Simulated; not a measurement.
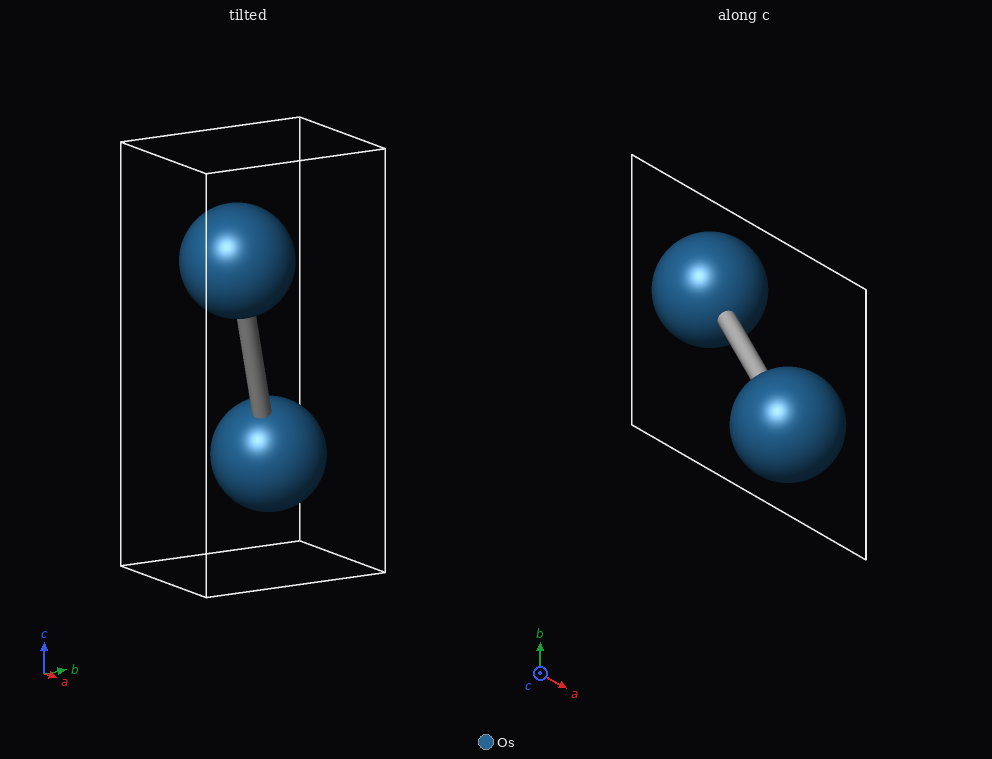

The crystal in a ball-and-stick representation, seen slightly off an axis and along the c axis. One conventional unit cell is outlined, and atoms on its boundary appear in each equivalent place.

Os, hexagonal close-packed (Mg type), space group P6_3/mmc (No. 194), a = 2.753 Å, b = 2.753 Å, c = 4.351 Å, α = 90.00°, β = 90.00°, γ = 120.00°. The cell started as a structure as deposited in the Crystallography Open Database. Earlier steps of the study may have refined or changed the cell and positions. A calculation with the program used it as input.

This one geometry was computed with an electronic-structure code (DFT, plane waves, PAW) at four levels of theory: PBEsol, r2SCAN, PBE with spin-orbit coupling and PBE.

Which level gives the highest pressure at this volume, and what does that say about its equilibrium volume?

Answer. Highest: PBE with spin-orbit coupling (0.3 GPa) and PBE (0.0 GPa), which points to the largest equilibrium volume. Lowest, with the smallest volume: PBEsol (-11.1 GPa). Levels within 0.5 GPa of each other can't be told apart.

How does the band gap change with the level of theory?

Answer. All levels give a metal.

Collect the results in a table.

Answer.
| level | cutoff (eV) | k-mesh of the run's cell | gap (eV) | pressure (GPa) |
| --- | --- | --- | --- | --- |
| PBEsol | 420 | 18×18×10 | metal | -11.1 |
| r2SCAN | 500 | 18×18×10 | metal | -7.6 |
| PBE with spin-orbit coupling | 420 | 18×18×10 | metal | 0.3 |
| PBE | 420 | 18×18×10 | metal | 0.0 |

Gaps are taken on the k-mesh, the band path or extra points of each run.

Wall-clock times with 2 atoms in the input: PBEsol single point, 28 s; PBE single point, 28 s; r2SCAN single point, 44 s; PBE single point with spin-orbit coupling, 50 s. They ran on one thread of Arm Neoverse V2. Launch command: `dft run input.yaml --threads 1 --pin off --max-ram 2560MiB --backend cpu --events-out ev --progress --plain --runs-dir out`. This isn't a like-for-like benchmark. The hosts were shared, so the times are rough. The program was a development build.
